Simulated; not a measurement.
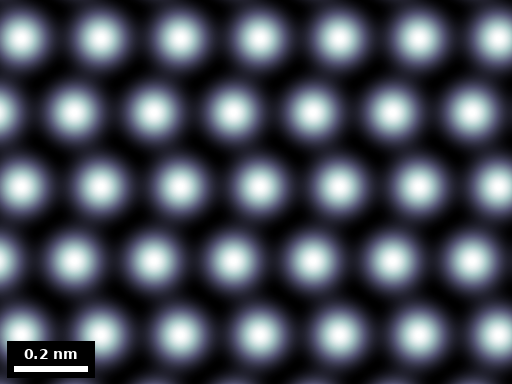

An image along [100] of one of the structures below (computed or model cells, partly hypothetical, each in its standard cell). Simulated incoherent Z contrast: every atom adds Z^1.7 spread by a probe of 1.24 Å full width; channelling and multiple scattering are left out. The probe carries 25 % of its weight in a tail 2.5 times as wide.

A. Ti
Space group P6_3/mmc (No. 194). a = 2.931 Å, b = 2.931 Å, c = 9.371 Å, α = 90.00°, β = 90.00°, γ = 120.00°
| atom | site | symmetry | x | y | z |
| --- | --- | --- | --- | --- | --- |
| Ti | 2a | -3m. | 0.0000 | 0.0000 | 0.0000 |
| Ti | 2c | -6m2 | 0.3333 | 0.6667 | 0.2500 |

B. Co
Space group Pm-3n (No. 223). a = 4.397 Å, b = 4.397 Å, c = 4.397 Å, α = 90.00°, β = 90.00°, γ = 90.00°
| atom | site | symmetry | x | y | z |
| --- | --- | --- | --- | --- | --- |
| Co | 2a | m-3. | 0.0000 | 0.0000 | 0.0000 |
| Co | 6c | -4m.2 | 0.2500 | 0.0000 | 0.5000 |

C. Co
Space group Fm-3m (No. 225). a = 3.522 Å, b = 3.522 Å, c = 3.522 Å, α = 90.00°, β = 90.00°, γ = 90.00°
| atom | site | symmetry | x | y | z |
| --- | --- | --- | --- | --- | --- |
| Co | 4a | m-3m | 0.0000 | 0.0000 | 0.0000 |

D. Co
Space group P6_3/mmc (No. 194). a = 2.512 Å, b = 2.512 Å, c = 4.056 Å, α = 90.00°, β = 90.00°, γ = 120.00°
```
atom  site  symmetry       x       y       z
  Co    2c      -6m2  0.3333  0.6667  0.2500
```

Which of them gives this image?

D, Co. Along [100] the projected cells are A 2.54 × 9.37 Å, 90°; B 4.40 × 4.40 Å, 90°; C 1.76 × 1.76 Å, 90°; D 2.18 × 4.06 Å, 90°. The image repeats as D does.

Structure D: the end point of a relaxation with DFT, revPBE, plane waves (420 eV) with PAW, scalar-relativistic.

Time and hardware: 4 timed runs behind this took 24 s to 2.2 min of wall time each, on 1 to 2 threads of Intel Xeon Platinum 8259CL (Skylake/Cascade Lake), where recorded. For example: PBE relaxation (2 runs), 24 to 34 s each on 1 to 2 threads; revPBE relaxation (2 atoms), 42 s on one thread. Launch command of the longest: `dft run input.yaml --threads 1 --pin off --max-ram 3584MiB --backend cpu --events-out ev --progress --plain --runs-dir out`. This isn't a like-for-like benchmark. Some hosts were shared, so the times are rough. The program was a development build.
